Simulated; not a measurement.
# SrO: what the fields show

Input

```
crystal:
  lattice:
    - [3.5532880902, 0.0, 0.0]
    - [-1.7766440451, 3.0772377531, 0.0]
    - [0.0, 0.0, 6.21730398]
  atoms:
    - { symbol: Sr, position: [0.33333333, 0.66666667, 0.25] }
    - { symbol: Sr, position: [0.66666667, 0.33333333, 0.75] }
    - { symbol: O, position: [0.0, 0.0, 0.0] }
    - { symbol: O, position: [0.0, 0.0, 0.5] }
basis:
  ecutwfc: 420
kpoints:
  mp_grid: { grid: [6, 6, 4] }
hamiltonian:
  xc: pbe
scf:
  occupations: { method: gaussian, width: 0.02 }
output:
  forces: true
  stress: true
  eigenvalues: true
  write_density: true
  write_potential: true
  elf: true
  volumetric_format: npy
relax:
  adjacent_minimum: "off"
  f_tol: 0.01
  max_steps: 80
  cell: { stress_tol: 0.05 }
```

Command:

```sh
dft run input.yaml --threads 1 --pin off --max-ram 2560MiB --backend cpu --events-out ev --progress --plain --runs-dir out
```

Below, planes, directions and counts refer to the conventional cell (a = 3.58 Å, b = 3.58 Å, c = 6.24 Å, α = 90.00°, β = 90.00°, γ = 120.00°).

The fields are those of the relaxed geometry.

Space group P6₃/mmc; a cell that goes back to a database of computed crystals (as listed there, or changed since), not necessarily the ambient phase; started from the database_194 prototype, which need not be the ambient phase.

These are results of DFT PBE, scalar-relativistic, plane waves, PAW, not measurements.

The density is the valence pseudo-density of a PAW calculation; it isn't the true density close to the nuclei.

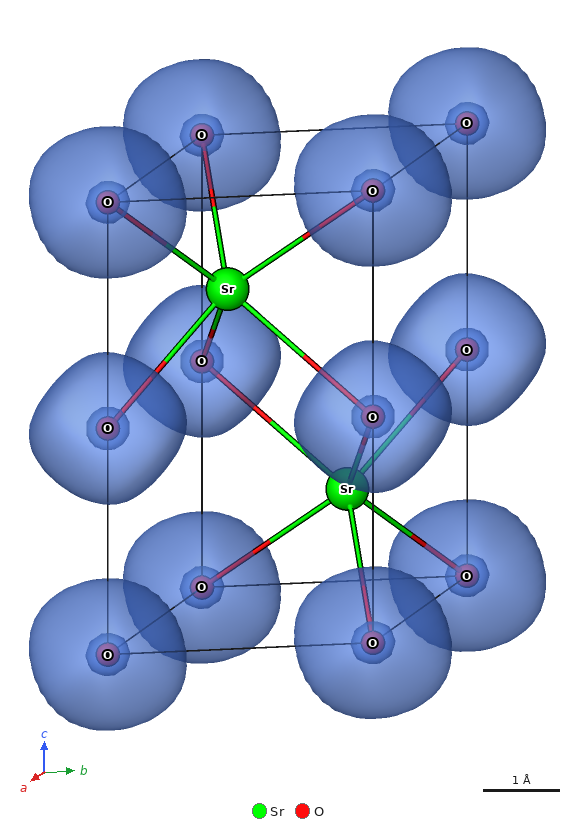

Figure 1. Isosurface of the ELF at 0.6 (blue), seen slightly off an axis. Core shells and regions of very low density are left out. Sticks mark near contacts.

Identify the bonds, lone pairs and shells in this picture.

Answer. The ELF exceeds this value in two regions wrapped around O (the valence shell of each), counted in one cell of 4 atoms. Regions shared between cells count once. Profiles from the grid: Sr–O (2.59 Å): the ELF is about 0.10 at the midpoint; a largely ionic contact.

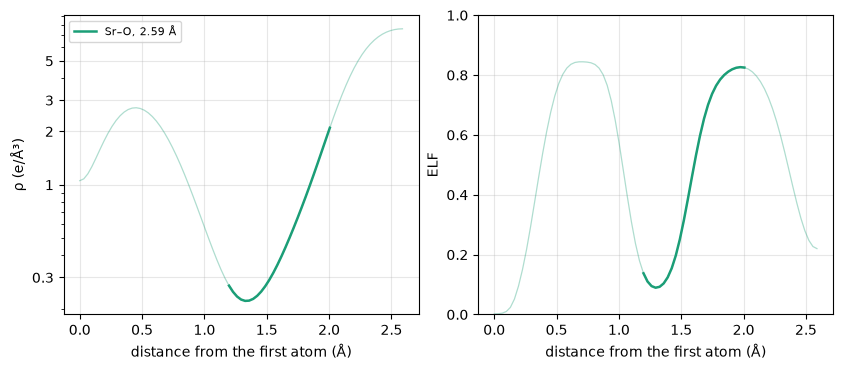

Figure 2. Valence electron density and ELF along straight lines between neighbouring atoms. Thin, pale parts lie inside the atomic spheres.

What can be read from the curves?

Answer. Sr–O (2.59 Å): the density is about 0.23 e/Å³ at the midpoint; the ELF is about 0.10 at the midpoint: a closed-shell, largely ionic contact.

Does the calculation make it a metal, or give it a gap?

Answer. It is gapped, with a Kohn–Sham gap of 3.0 eV on the k-point mesh, an upper bound to the gap of this method.

Timing: the PBE cell relaxation behind this (4 atoms in its input) took 12 s of wall time on one thread of Arm Neoverse V2, with a peak memory of 0.32 GiB. The host was shared, so the time is rough. The program was a development build.
